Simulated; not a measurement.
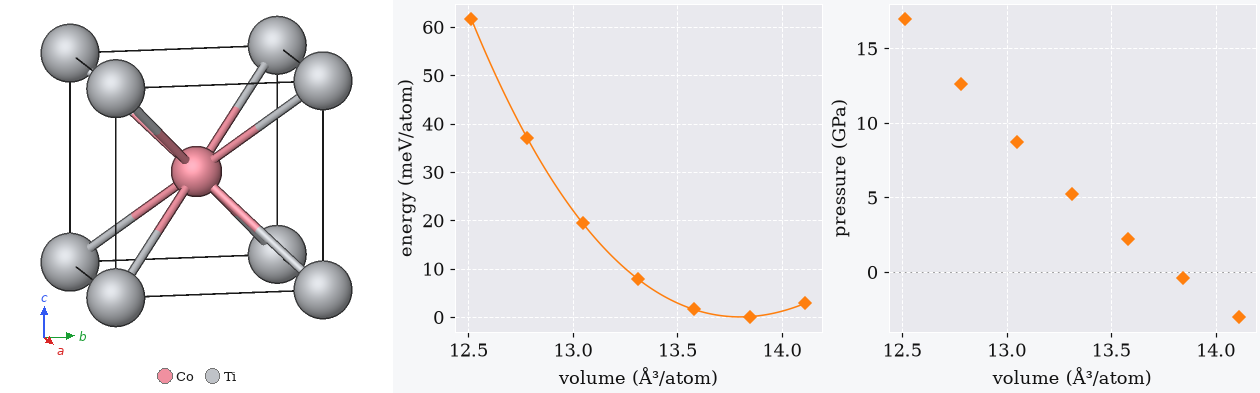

The figure shows the energy and pressure against volume for TiCo, space group Pm-3m (No. 221). The conventional cell is drawn beside the plot.

Starting cell:
```xyz
2
Lattice="2.9861 0.0000 0.0000 0.0000 2.9861 0.0000 0.0000 0.0000 2.9861" Properties=species:S:1:pos:R:3 pbc="T T T"
Co    1.4931    1.4931    1.4931
Ti    0.0000    0.0000    0.0000
```

How it was computed, with an electronic-structure code: plane-wave DFT, collinear spins; energies at scaled volumes of the given cell, shape and fractions fixed, counted from the fit's minimum, third-order Birch-Murnaghan fit. Level: HSE06, collinear spin.

- k mesh: 6×6×6
- occupations: Fermi–Dirac
- smearing width: 0.05 eV
- potentials: built-in PAW
- wave cutoff: 420 eV
- density cutoff: 1680 eV

How stiff is the solid, and where is its volume at rest?

Answer. A third-order Birch–Murnaghan fit gives V0 = 13.80 Å³/atom, B0 = 134 GPa and B′ = 5.2.

Read off the course of the pressure.

Answer. It falls from 16.95 GPa at volume 12.51 Å³/atom to −3.02 GPa at 14.11 Å³/atom, and changes sign near 13.81 Å³/atom.

Keep in mind: coarse k mesh; state may lie high.

Run time: a run of the HSE06 equation of state behind this (2 atoms in its input) took 6.2 min (wall time) on 2 threads of AMD EPYC 7R13 (Zen 3). The host was shared with other jobs. The program was a development build.
